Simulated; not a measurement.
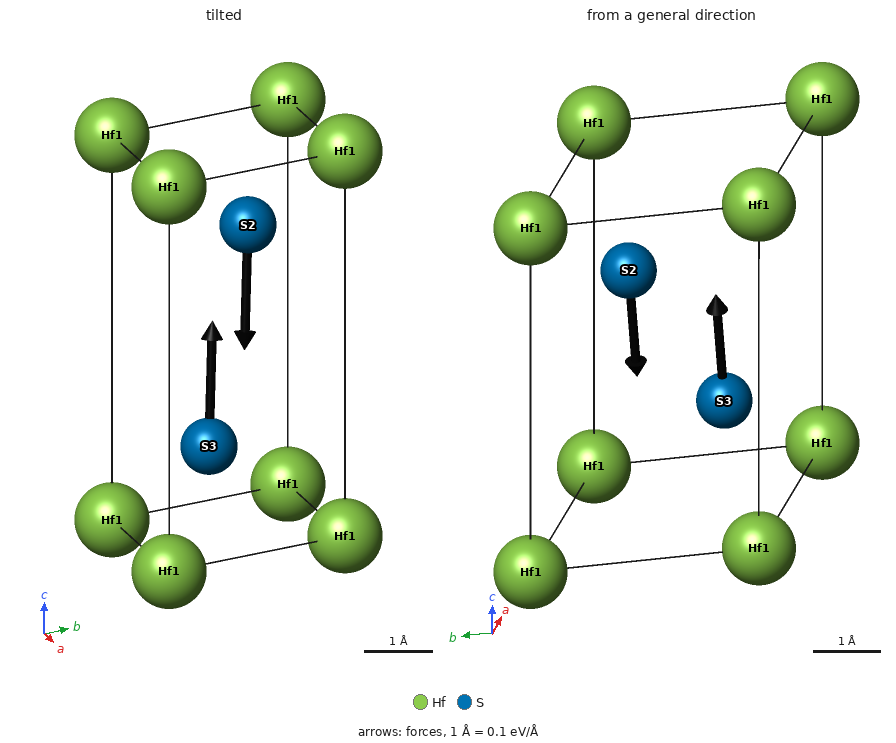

Drawn in the spheres-only manner and seen slightly off an axis and from a general direction. The parallelepiped is the cell (the run's own, in a reduced setting). The arrows are the computed forces on the atoms.

System: HfS2. Setup: unnamed code, DFT, PBE, plane waves, PAW; a basis cut at 420 eV, k-points about 0.27 Å⁻¹ apart, Fermi-Dirac smearing of 0.02 eV, no spin polarisation.

Would an optimiser stop at this geometry?

No. The atoms still feel forces of up to about 0.15 eV/Å, above a usual threshold of 0.01 to 0.03 eV/Å.

On which atom is the force largest?

S2 and S3, about 0.15 eV/Å.

The structure comes from a structure listed in the Materials Project. The cell was then strained or its atoms displaced on purpose. It went into a calculation with the program.

Time and hardware: the PBE single point behind this (3 atoms in its input) took 4.4 s on 4 threads of Arm Neoverse V1, with a peak memory of 0.49 GiB. The host was shared, so the time is rough. The program was a development build.
